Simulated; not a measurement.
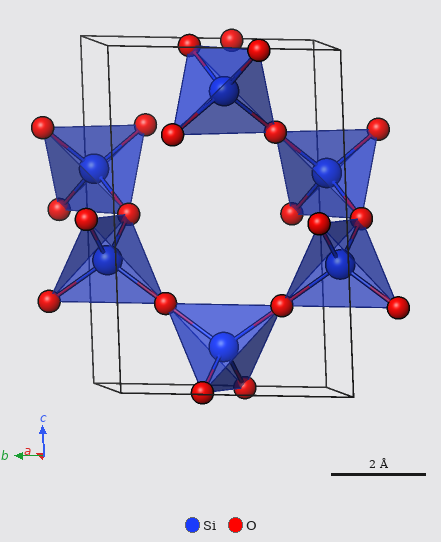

The input geometry (polyhedral view of the reduced cell, seen at an oblique angle; polyhedra are completed across the faces of the cell). An atom can appear more than once, as a periodic image.

SiO2: geometry relaxation (part 1 of 2)

SiO2 (12 atoms in the cell), computed with DFT r2SCAN, scalar-relativistic, plane waves, PAW, no spin polarisation.

The structure derives from a Materials Project entry. It belongs to a series of runs on one base structure; here: shear of c along a, cell held, atoms relaxed: +1.5 %.

What the program printed:
```
Warning: output.stress: scf.convergence.dr2_threshold = 6.4e-8 eV (the default of a walk held to its f_tol) is looser than the 1.2e-9 eV advised for a printed stress (1e-10 eV for each atom of the cell: 12). What an SCF threshold leaves in a stress goes as its square root, and in the free energy as the threshold itself, and one threshold admits the most on a small cell: of the crystals measured, under no hybrid functional and no lock of the moments, on runs that ended without the residual-converged pass, on stresses that held no estimate of that error, the worst erred by over 100 MPa in a component at 1e-7 eV an atom and by under 5 at 1e-10. Every solve of this run answers to scf.convergence.dr2_threshold, and the tensor of one is reported: a single SCF on the reported geometry and on this run's grids (its basis.xc_grid and basis.ecutrho_ratio typed), with scf.convergence.dr2_threshold at 1.2e-9 eV or tighter, prints it and tightens no other solve. Else set scf.convergence.dr2_threshold to 1.2e-9 eV or tighter. The threshold is an SCF's pass mark: one that does not reach it within its budget of iterations ends unconverged, or closes short of it on a stop that the run arms, and scf.convergence.dr2_threshold's page says what that costs each kind of run
Engine: dft, aarch64-unknown-linux-gnu
Pseudopotentials: kind: paw
Pseudopotential: Si, paw, valence charge 4, recommended cutoff 500 eV (meta_gga), Si.paw
Pseudopotential: O, paw, valence charge 6, recommended cutoff 500 eV (meta_gga), O.paw
Functional definition: r2SCAN
  parameter k0 = 0.174
  parameter k1 = 0.065
  parameter a1 = 4.9479
  exchange = r2scan_x(k0 = k0, k1 = k1, a1 = a1)
  correlation = r2scan_c
Crystal: 12 atoms, lattice volume = 163.787 Å³
Basis set: ecut = 500 eV, 4171 PW (Γ), exchange–correlation on 256×240×160 points (64 copies of the dense FFT grid, shifted against one another)
Bands: 44, of which v1, the nominal top of the filled ones, is band 32 counted from 1 (31 counted from 0)
Symmetry: 2 space group operations
Space group: P-1 (ITA 2), of the structure as read, at distance tolerance 5.5e-5 Å
k-points: 112 of 216
Non-local potential: Si, projectors of the file, l = 0: 2, l = 1: 2, l = 2: 2
Non-local potential: O, projectors of the file, l = 0: 2, l = 1: 2, l = 2: 1
PAW form: soft (Blöchl's): semilocal exchange-correlation on the pseudo side does not see the compensation charge
PAW frozen core: Si, regenerated for the run's functional (the file was generated under x = pbe(κ = 0.804, μ = 0.2195149727645171), c = pbe(β = 0.06672455060314922))
PAW frozen core: O, regenerated for the run's functional (the file was generated under x = pbe(κ = 0.804, μ = 0.2195149727645171), c = pbe(β = 0.06672455060314922))
PAW one-centre angular grid: Si, 302 points (default); XC on 160 Gauss nodes
PAW one-centre angular grid: O, 302 points (default); XC on 160 Gauss nodes
Initial density: superposition of atomic densities (neutral atoms: chi_scale 0, normalization atom), corrected by the library's trained network
Initial wavefunctions: pseudopotential atomic-orbital guess
Functional: x = r2scan, c = r2scan; τ floored in thin density (d = 2e-4 eV/Å³)
SCF iter   1: F=—  HF=-7119.853756 eV  |F-HF|=—  |Δ(HF+E_count)|=         —  Δρ=6.60e-3  dr2=7.05e-2  dr2_τ=1.05e0  ethr=1.77e-3  ⟨swp⟩=7.0  Hψ=24775  notcnv=0  defer=97
preconditioner: auto → Resta (q_TF=auto, 2.333 Å⁻¹)  ε∞=2.7  [insulator: Δε(μ)=6.443 eV  Ē_g=18.047 eV  σ=0.020 eV  W_gap=1.00  n_scr=30 (ndim 8)  ℏωp=23.2 eV  f_vac=0.189  D(μ)=0.00/eV (n_scr^D=0)  ε∞_Penn≈2.7]
SCF iter   2: F=—  HF=-7120.195987 eV  |F-HF|=—  |Δ(HF+E_count)|=   3.42e-1  Δρ=4.47e-3  dr2=2.17e-2  dr2_τ=1.65e-3  ethr=1.10e-4  ⟨swp⟩=3.4  Hψ=11064  notcnv=0  defer=561
SCF iter   3: F=—  HF=-7120.192919 eV  |F-HF|=—  |Δ(HF+E_count)|=   3.07e-3  Δρ=6.10e-4  dr2=4.67e-4  dr2_τ=2.24e-4  ethr=3.39e-5  ⟨swp⟩=2.1  Hψ=7844  notcnv=0  defer=561
SCF iter   4: F=—  HF=-7120.193007 eV  |F-HF|=—  |Δ(HF+E_count)|=   8.76e-5  Δρ=2.45e-4  dr2=5.60e-5  dr2_τ=4.48e-6  ethr=7.30e-7  ⟨swp⟩=2.0  Hψ=7949  notcnv=0  defer=561
SCF iter   5: F=—  HF=-7120.193010 eV  |F-HF|=—  |Δ(HF+E_count)|=   3.45e-6  Δρ=1.12e-4  dr2=1.60e-5  dr2_τ=1.74e-6  ethr=8.75e-8  ⟨swp⟩=2.0  Hψ=7833  notcnv=0  defer=561
SCF iter   6: F=—  HF=-7120.193010 eV  |F-HF|=—  |Δ(HF+E_count)|=   6.33e-7  Δρ=5.89e-5  dr2=5.04e-6  dr2_τ=1.27e-7  ethr=2.49e-8  ⟨swp⟩=2.2  Hψ=6663  notcnv=0  defer=561
SCF iter   7: F=-7120.193010 eV  HF=-7120.193010 eV  |F-HF|=3.31e-9  |Δ(HF+E_count)|=   3.33e-8  Δρ=1.61e-5  dr2=3.66e-7  dr2_τ=1.16e-8  ethr=2.50e-9  ⟨swp⟩=18.5  Hψ=43397  notcnv=0
SCF 1 converged in 7 iterations: F = -7120.193010 eV  dr2 = 3.66e-7
  greatest PAW one-centre occupation: 0.871 electrons in one spin orbital (limit 2), on the O atom at site 11 (counted from 0), in its partial waves of l = 0
relax step   1: F+E_penalty+E_count = -7120.19300983 eV  Δ(F+E_penalty+E_count) = +0.000e0 eV  max|allowed force component| = 3.539e-1 eV/Å  Δτ_max = 0.0000 Å  (7 SCF iters, dr2 threshold 1.60e-6 eV, accepted)
Initial density: handed on by an earlier stage of this run
Initial wavefunctions: those handed on with the density
iter 1 solved again at ethr=7.15e-7 eV; its pass at ethr=3.10e-3 eV (dr2=4.57e-4 eV) is discarded
SCF iter   1: F=—  HF=-7120.198046 eV  |F-HF|=—  |Δ(HF+E_count)|=         —  Δρ=6.09e-4  dr2=4.40e-4  dr2_τ=1.56e-3  ethr=7.15e-7  ⟨swp⟩=3.1  Hψ=16539  notcnv=0  defer=565
preconditioner: auto → Resta (q_TF=auto, 2.333 Å⁻¹)  ε∞=2.7  [insulator: Δε(μ)=6.404 eV  Ē_g=17.971 eV  σ=0.020 eV  W_gap=1.00  n_scr=30 (ndim 8)  ℏωp=23.2 eV  f_vac=0.189  D(μ)=0.00/eV (n_scr^D=0)  ε∞_Penn≈2.7]
SCF iter   2: F=—  HF=-7120.198156 eV  |F-HF|=—  |Δ(HF+E_count)|=   1.09e-4  Δρ=3.06e-4  dr2=1.26e-4  dr2_τ=6.26e-6  ethr=6.88e-7  ⟨swp⟩=2.8  Hψ=8454  notcnv=0  defer=565
SCF iter   3: F=—  HF=-7120.198150 eV  |F-HF|=—  |Δ(HF+E_count)|=   5.55e-6  Δρ=1.24e-4  dr2=1.86e-5  dr2_τ=3.18e-6  ethr=1.97e-7  ⟨swp⟩=2.3  Hψ=6660  notcnv=0  defer=565
SCF iter   4: F=-7120.198149 eV  HF=-7120.198149 eV  |F-HF|=2.56e-7  |Δ(HF+E_count)|=   1.08e-6  Δρ=2.76e-5  dr2=1.36e-6  dr2_τ=8.40e-8  ethr=1.22e-8  ⟨swp⟩=17.2  Hψ=49753  notcnv=0
SCF 2 converged in 4 iterations: F = -7120.198149 eV  dr2 = 1.36e-6
relax step   2: F+E_penalty+E_count = -7120.19814922 eV  Δ(F+E_penalty+E_count) = -5.139e-3 eV  max|allowed force component| = 2.141e-1 eV/Å  Δτ_max = 0.0038 Å  (4 SCF iters, dr2 threshold 7.83e-6 eV, accepted)
SCF iter   1: F=—  HF=-7120.200526 eV  |F-HF|=—  |Δ(HF+E_count)|=         —  Δρ=1.15e-3  dr2=1.49e-3  dr2_τ=1.47e-2  ethr=3.37e-5  ⟨swp⟩=3.3  Hψ=11930  notcnv=0  defer=561
preconditioner: auto → Resta (q_TF=auto, 2.333 Å⁻¹)  ε∞=2.7  [insulator: Δε(μ)=6.399 eV  Ē_g=17.971 eV  σ=0.020 eV  W_gap=1.00  n_scr=30 (ndim 8)  ℏωp=23.2 eV  f_vac=0.190  D(μ)=0.00/eV (n_scr^D=0)  ε∞_Penn≈2.7]
SCF iter   2: F=—  HF=-7120.201382 eV  |F-HF|=—  |Δ(HF+E_count)|=   8.56e-4  Δρ=6.27e-4  dr2=5.01e-4  dr2_τ=2.12e-5  ethr=2.32e-6  ⟨swp⟩=2.0  Hψ=9761  notcnv=0  defer=563
SCF iter   3: F=—  HF=-7120.201303 eV  |F-HF|=—  |Δ(HF+E_count)|=   7.95e-5  Δρ=2.32e-4  dr2=5.49e-5  dr2_τ=1.25e-5  ethr=7.83e-7  ⟨swp⟩=2.0  Hψ=7089  notcnv=0  defer=563
SCF iter   4: F=—  HF=-7120.201301 eV  |F-HF|=—  |Δ(HF+E_count)|=   1.93e-6  Δρ=7.89e-5  dr2=6.88e-6  dr2_τ=4.82e-7  ethr=8.58e-8  ⟨swp⟩=2.0  Hψ=7281  notcnv=0  defer=563
SCF iter   5: F=-7120.201303 eV  HF=-7120.201304 eV  |F-HF|=1.29e-6  |Δ(HF+E_count)|=   3.05e-6  Δρ=4.56e-5  dr2=2.60e-6  dr2_τ=3.85e-7  ethr=4.48e-9  ⟨swp⟩=18.5  Hψ=45232  notcnv=0
SCF 3 converged in 5 iterations: F = -7120.201303 eV  dr2 = 2.60e-6
  Residual-converged pass: ⟨swp⟩=1.0  Hψ=5376  notcnv=0  max |occ|·‖R‖ = 7.1e-9 eV (tolerance 1.0e-8 eV)  dr2=2.60e-6  dr2_τ=3.85e-7  dr2_onsite=1.10e-7  max |Δocc| = 0.0e0
relax step   3: F+E_penalty+E_count = -7120.20130272 eV  Δ(F+E_penalty+E_count) = -3.154e-3 eV  max|allowed force component| = 9.616e-3 eV/Å  Δτ_max = 0.0116 Å  (5 SCF iters, dr2 threshold 2.87e-6 eV, accepted)
iter 1 solved again at ethr=4.07e-9 eV; its pass at ethr=3.10e-3 eV (dr2=2.60e-6 eV) is discarded
SCF iter   1: F=—  HF=-7120.201304 eV  |F-HF|=—  |Δ(HF+E_count)|=         —  Δρ=4.56e-5  dr2=2.60e-6  dr2_τ=3.85e-7  ethr=4.07e-9  ⟨swp⟩=1.0  Hψ=12544  notcnv=0
preconditioner: auto → Resta (q_TF=auto, 2.333 Å⁻¹)  ε∞=2.7  [insulator: Δε(μ)=6.399 eV  Ē_g=17.972 eV  σ=0.020 eV  W_gap=1.00  n_scr=30 (ndim 8)  ℏωp=23.2 eV  f_vac=0.190  D(μ)=0.00/eV (n_scr^D=0)  ε∞_Penn≈2.7]
SCF iter   2: F=—  HF=-7120.201304 eV  |F-HF|=—  |Δ(HF+E_count)|=   4.00e-7  Δρ=1.66e-5  dr2=4.25e-7  dr2_τ=3.36e-8  ethr=4.07e-9  ⟨swp⟩=2.0  Hψ=6632  notcnv=0
SCF iter   3: F=-7120.201304 eV  HF=-7120.201304 eV  |F-HF|=1.56e-9  |Δ(HF+E_count)|=   9.61e-8  Δρ=5.77e-6  dr2=6.15e-8  dr2_τ=8.34e-9  ethr=1.00e-10  ⟨swp⟩=8.4  Hψ=34812  notcnv=0
SCF 4 converged in 3 iterations: F = -7120.201304 eV  dr2 = 6.15e-8
relax step   4: F+E_penalty+E_count = -7120.20130352 eV  Δ(F+E_penalty+E_count) = -7.934e-7 eV  max|allowed force component| = 9.515e-3 eV/Å  Δτ_max = 0.0000 Å  (3 SCF iters, accepted)
SCF iter   1: F=—  HF=-7120.201211 eV  |F-HF|=—  |Δ(HF+E_count)|=         —  Δρ=3.29e-4  dr2=1.12e-4  dr2_τ=1.81e-3  ethr=2.37e-6  ⟨swp⟩=2.0  Hψ=11079  notcnv=0  defer=563
SCF iter   2: F=—  HF=-7120.201286 eV  |F-HF|=—  |Δ(HF+E_count)|=   7.48e-5  Δρ=1.96e-4  dr2=4.27e-5  dr2_τ=2.02e-6  ethr=1.75e-7  ⟨swp⟩=2.0  Hψ=9945  notcnv=0  defer=563
SCF iter   3: F=—  HF=-7120.201334 eV  |F-HF|=—  |Δ(HF+E_count)|=   4.85e-5  Δρ=7.22e-5  dr2=5.18e-6  dr2_τ=1.08e-6  ethr=6.67e-8  ⟨swp⟩=2.0  Hψ=7438  notcnv=0  defer=563
SCF iter   4: F=—  HF=-7120.201334 eV  |F-HF|=—  |Δ(HF+E_count)|=   4.04e-7  Δρ=2.96e-5  dr2=7.20e-7  dr2_τ=7.67e-8  ethr=8.10e-9  ⟨swp⟩=2.0  Hψ=6768  notcnv=0  defer=563
SCF iter   5: F=—  HF=-7120.201334 eV  |F-HF|=—  |Δ(HF+E_count)|=   3.02e-7  Δρ=1.78e-5  dr2=4.29e-7  dr2_τ=5.23e-8  ethr=1.12e-9  ⟨swp⟩=2.0  Hψ=7656  notcnv=0  defer=563
SCF iter   6: F=-7120.201334 eV  HF=-7120.201334 eV  |F-HF|=3.08e-8  |Δ(HF+E_count)|=   9.92e-8  Δρ=6.20e-6  dr2=4.94e-8  dr2_τ=1.44e-9  ethr=1.00e-10  ⟨swp⟩=13.1  Hψ=37186  notcnv=0
SCF 5 converged in 6 iterations: F = -7120.201334 eV  dr2 = 4.94e-8
relax step   5: F+E_penalty+E_count = -7120.20133403 eV  Δ(F+E_penalty+E_count) = -3.052e-5 eV  max|allowed force component| = 3.125e-3 eV/Å  Δτ_max = 0.0032 Å  (6 SCF iters, accepted)
iter 1 solved again at ethr=7.71e-11 eV; its pass at ethr=3.10e-3 eV (dr2=4.94e-8 eV) is discarded
SCF iter   1: F=—  HF=-7120.201334 eV  |F-HF|=—  |Δ(HF+E_count)|=         —  Δρ=6.20e-6  dr2=4.94e-8  dr2_τ=1.44e-9  ethr=7.71e-11  ⟨swp⟩=1.0  Hψ=14336  notcnv=0
SCF iter   2: F=-7120.201334 eV  HF=-7120.201334 eV  |F-HF|=6.41e-9  |Δ(HF+E_count)|=   1.50e-8  Δρ=2.68e-6  dr2=1.06e-8  dr2_τ=2.53e-10  ethr=7.71e-11  ⟨swp⟩=8.0  Hψ=27697  notcnv=0
SCF 6 converged in 2 iterations: F = -7120.201334 eV  dr2 = 1.06e-8
```

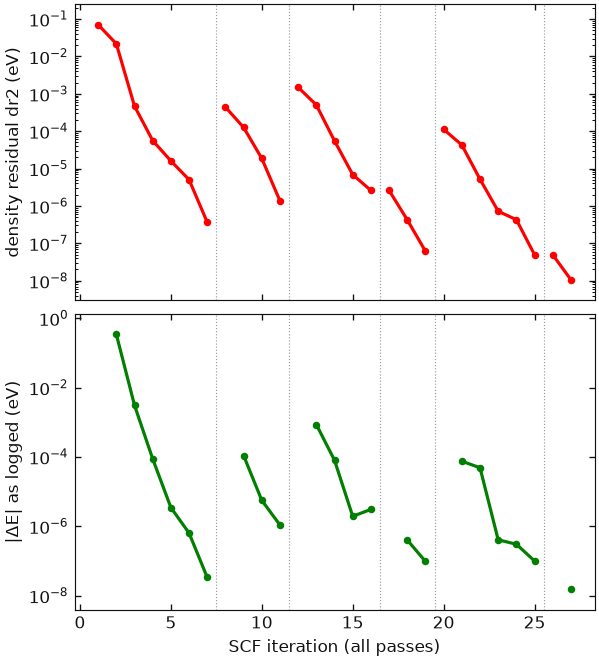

Convergence of the self-consistent field: density residual dr2 and size of the energy change against the SCF iteration. Dotted lines part the SCF passes that the log prints in full.

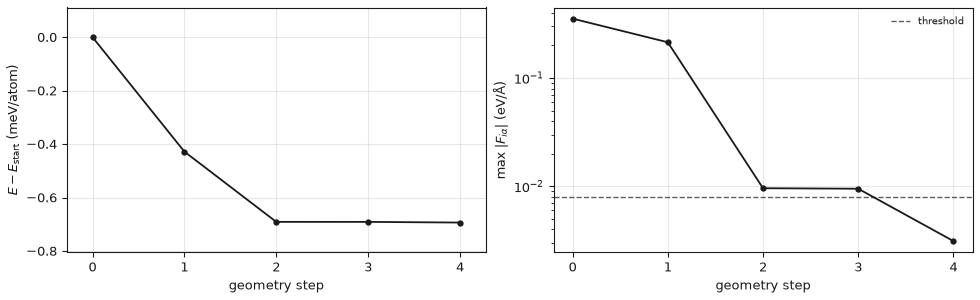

Progress of the relaxation, step by step (the first geometry is step 0 here and step 1 in the log).

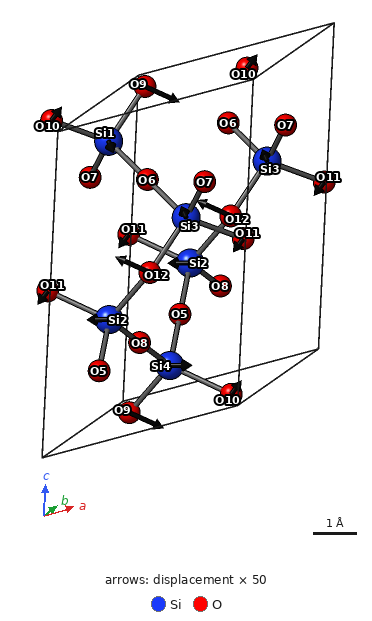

The starting structure with the displacements as black arrows, magnified 50 times (ball-and-stick view of the reduced cell, with bonded neighbours outside it, seen slightly off an axis). Over 4 geometry steps the energy falls by 0.7 meV per atom. Largest force component: 0.35 eV/Å at the start, 0.0031 eV/Å at the end. The largest moves, 0.018 Å, are those of O9 and O12. Largest moves by element: O 0.018 Å, Si 0.012 Å. The lattice vectors keep their values. Distances before and after: Si2–O11 1.628 → 1.619 Å, Si1–O6 1.613 → 1.605 Å, Si2–O12 1.611 → 1.615 Å. The space group stays P-1 (No. 2). (Atoms are counted from 1 in the order of the input.)

```
SCF converged after 2 iterations
Free energy (F): -7120.201334 eV
Harris-Foulkes:  -7120.201334 eV  (|F-HF|=6.41e-9)
Internal energy: -7120.201334 eV  (E = F + TS)
E sigma→0 (E₀):  -7120.201334 eV
Fermi energy:    4.546003 eV
--- Per-component energies (eV) ---
  E_band       = -372.528436
  E_kinetic    = 1621.096975
  E_local      = -4271.235773  (includes V_loc(G=0)·N_el)
  E_nonlocal   = 471.992244
  E_hartree    = 1558.333628
  E_xc         = -800.065132
  E_vxc        = -1059.170502  (∫ρ·V_xc dr)
  E_paw        = -3367.951809  (= ΣΔE_a)
  E_vpaw       = -318.667220  (= ΣTr[D̂ρ^β])
  E_aug_tail   = 0.008287  (compensation charges beyond the density's cutoff)
  E_vtau       = 66.780294  (kinetic-family band-sum trace: ∫τ·v_τ [+ j·A + Jᵃ·Aᵃ] dr)
  E_ewald      = -2331.818495
  E_core_change = -0.561259  (= ΣΔE_core)
  E_smearing   = -0.000000  (= −TS)
  E_closure    = 0.000000  (closes the sum)
  Σ components = -7120.201334   (vs F -7120.201334, Δ=0.00e0)
--- Forces (eV/Å), atoms counted from 1 ---
  atom   1  Si    -0.00291044    -0.00014793    -0.00010645
  atom   2  Si     0.00310966    -0.00001588     0.00019363
  atom   3  Si     0.00291044     0.00014793     0.00010645
  atom   4  Si    -0.00310966     0.00001588    -0.00019363
  atom   5  O      0.00000000     0.00000000     0.00000000
  atom   6  O      0.00000000     0.00000000     0.00000000
  atom   7  O      0.00000000     0.00000000     0.00000000
  atom   8  O      0.00000000     0.00000000     0.00000000
  atom   9  O      0.00153301     0.00012106    -0.00038441
  atom  10  O      0.00239959     0.00007202     0.00060298
  atom  11  O     -0.00239959    -0.00007202    -0.00060298
  atom  12  O     -0.00153301    -0.00012106     0.00038441
  max |Σ_I F_I| component: 4.34e-19 eV/Å
```

Cost: the r2SCAN relaxation behind this (12 atoms in its input) needed 5.5 min of wall time on 2 threads of Arm Neoverse V1, with a peak memory of 1.8 GiB. Command: `dft run input.yaml --threads 2 --pin off --max-ram 5120MiB --backend cpu --events-out ev --progress --plain --runs-dir out`. The host was shared, and the program was a development build.
